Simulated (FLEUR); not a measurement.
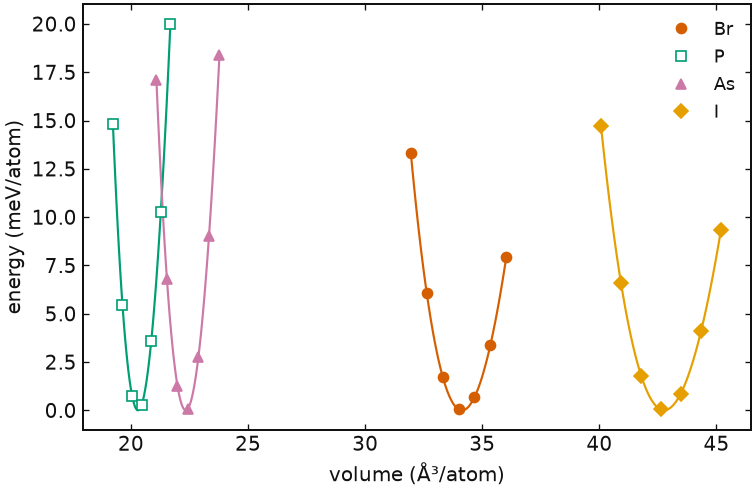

The plot gives the computed energy against volume, with one curve for each element, for As, Br, I and P (all in space group Cmce (No. 64)).

Computed with FLEUR MaX-R8.1 (later development tree): all-electron LAPW DFT, no spin polarisation; energies at scaled volumes of the given cell, shape and fractions fixed, counted from the fit's minimum, third-order Birch-Murnaghan fit. Level: PBEsol.

```
       setting         value
   occupations   Fermi–Dirac
smearing width       0.05 eV
    potentials  all electron
```

Settings that differ: Br: k mesh 7×7×3; P: k mesh 8×8×6; As: k mesh 8×8×6; I: k mesh 7×7×3.

> Order the curves by fitted equilibrium volume, smallest first.

P 20.301, As 22.341, Br 34.133, I 42.765 Å³/atom.

> Order the curves by fitted bulk modulus, smallest first.

I 24.3, Br 26.9, As 70.7, P 76.4 GPa.

Note: the atomic fractions, and in a volume scan the shape, are frozen while scaling, which makes layered, chain and framework solids too stiff.
